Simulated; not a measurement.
# CuCl2: a relaxation

The task: find the equilibrium cell of CuCl2, and whether it has a gap.

Method: DFT PBEsol, scalar-relativistic, plane waves, PAW.

## (1) The starting structure

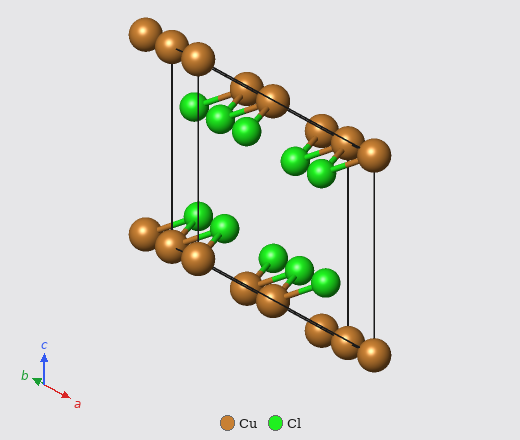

The starting structure, seen slightly off an axis (copper orange, chlorine green). 1×2×1 cells are drawn. Atoms on the faces are drawn again on the opposite ones. The cell drawn here is the conventional one.

Coordinates:

```xyz
3
Lattice="3.4519 -1.6498 0.0000 3.4519 1.6498 0.0000 -3.2677 0.0000 5.7746" Properties=species:S:1:pos:R:3 pbc="T T T"
Cu    0.0000    0.0000    0.0000
Cl    4.2529    0.0000    1.3247
Cl   -0.6168    0.0000    4.4499
```

The structure comes from the Crystallography Open Database.

## (2) A first look at the start

File input.yaml:

```yaml
crystal:
  lattice:
    - [3.4519, -1.64975, 0.0]
    - [3.4519, 1.64975, 0.0]
    - [-3.26775, 0.0, 5.77461]
  atoms:
    - { symbol: Cu, position: [0.0, 0.0, 0.0], spin: 1.0 }
    - { symbol: Cl, position: [0.7246, 0.7246, 0.2294] }
    - { symbol: Cl, position: [0.2754, 0.2754, 0.7706] }
basis:
  ecutwfc: 420
kpoints:
  mp_grid: { grid: [6, 6, 4] }
hamiltonian:
  xc: pbesol
scf:
  occupations: { method: gaussian, width: 0.1 }
  lower_state_search: "off"
output:
  forces: true
  stress: true
  eigenvalues: true
  populations: true
magnetization:
  spin_polarized: true
```

On the command line:

```
$ dft run input.yaml --threads 1 --pin off --max-ram 1331MiB --backend cpu --events-out ev --progress --plain --runs-dir out
```

The program printed (excerpt; [...] marks lines left out):

```text
[...]
SCF converged after 23 iterations
an eigenvalue changed by more than its tolerance at an iteration that met the thresholds in force, so the SCF went on 1 time: the last check found none over its tolerance
Magnetization: 0.9398 μB (16.9699 up, 16.0301 down)
Absolute magnetization: 0.9921 μB (∫|ρ↑−ρ↓|, with the PAW one-centre terms)
Spin contamination: 0.0012 ħ² per cell (⟨S²⟩ above its minimum at these occupations)
Per-site moments (μB) at R_I (Å): [(0.4786029117350958, 0.9332030879922415), (0.17643070574618233, 0.9332030879922415), (0.17643070574618225, 0.9332030879922415)]
Free energy (F): -8711.829326 eV
[...]
E sigma→0 (E₀):  -8711.826307 eV
Entropy (-TS):   -0.006037 eV (-2.012 meV/atom)
Fermi energy:    4.440897 eV
[...]
--- Forces (eV/Å), atoms counted from 1 ---
  atom   1  Cu     0.00000000     0.00000000     0.00000000
  atom   2  Cl    -0.02705635     0.00000000    -0.01029805
  atom   3  Cl     0.02705635     0.00000000     0.01029805
[...]
--- Stress (GPa, compression-positive) ---
       -0.103267       0.000000      -0.131800
        0.000000      -0.568398       0.000000
       -0.131800       0.000000       0.226026
  P = ⅓ Tr σ = -0.1485 GPa (-1.485 kbar)
--- Band table (eV; the first three rows and the last of 94) ---
[... band rows left out ...]
[...]
--- Löwdin populations: 3 sites ---
  site symbol       q [e]    m [muB]
     0     Cu     18.1000     0.4165
     1     Cl      7.3623     0.2609
     2     Cl      7.3623     0.2609
  spilling = 0.005312 (of n_electrons = 33.000000)
```

Run time: 18 s. Hardware: 1 thread of an Arm CPU, shared host; peak memory 0.38 GiB.

Per atom:

```csv
atom,moment in the atom's sphere (μB),Löwdin electrons
Cu1,0.48,18.10
Cl2,0.18,7.36
Cl3,0.18,7.36
```

The Löwdin counts miss 0.18 of the 33 electrons, which the atomic orbitals do not span, so they are no charges.

From the probe: pressure -0.1 GPa, largest force 0.03 eV/Å, gap on this mesh 0.03 eV. The gap decides the next run's mesh: 14×14×8 points.

(Part 1 of 3 ends here.)
